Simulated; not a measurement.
```xyz
8
Lattice="6.4391 0.0000 0.0000 0.0000 6.4391 0.0000 0.0000 0.0000 6.4391" Properties=species:S:1:pos:R:3 pbc="T T T"
Tl    0.0000    0.0000    0.0000
Tl    3.2196    3.2196    0.0000
Tl    3.2196    0.0000    3.2196
Tl    0.0000    3.2196    3.2196
Cl    3.2196    0.0000    0.0000
Cl    0.0000    3.2196    0.0000
Cl    0.0000    0.0000    3.2196
Cl    3.2196    3.2196    3.2196
```

Space group Fm-3m; a structure from a database of computed crystals, not necessarily the ambient phase.

These are results of Kohn-Sham DFT of a periodic cell, HSE03, spin-orbit coupling, built-in PAW, not measurements.

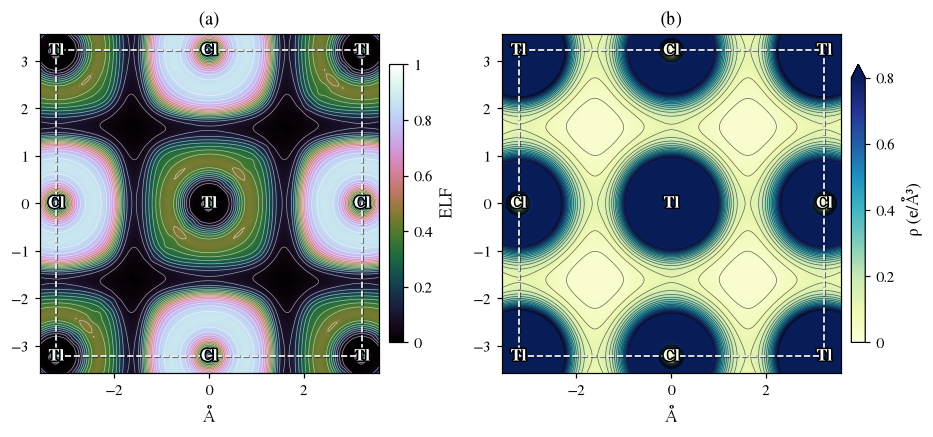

TlCl. (a) ELF; (b) valence charge density (pseudo) on the (100) plane of the conventional cell.

In a PAW calculation such maps are meaningful between the atoms, not at the nuclei.

**What do the fields say about this system?**

Atoms in the plane: Tl and Cl.
Tl–Cl (3.22 Å): ρ is about 0.12 e/Å³ halfway; the ELF is about 0.10 at the midpoint: no localised pair shows between them.
Between the atoms the lowest density in this plane is 0.02 e/Å³.

**Does the calculation make it a metal, or give it a gap?**

It is gapped, with a Kohn–Sham gap of 3.3 eV on the k-point mesh, an upper bound to the gap of this method.

Cost: the run behind this (2 atoms in its input) took 74 s of wall time on 2 threads of Arm Neoverse V2. The host was shared, so the time is rough. The program was a development build.
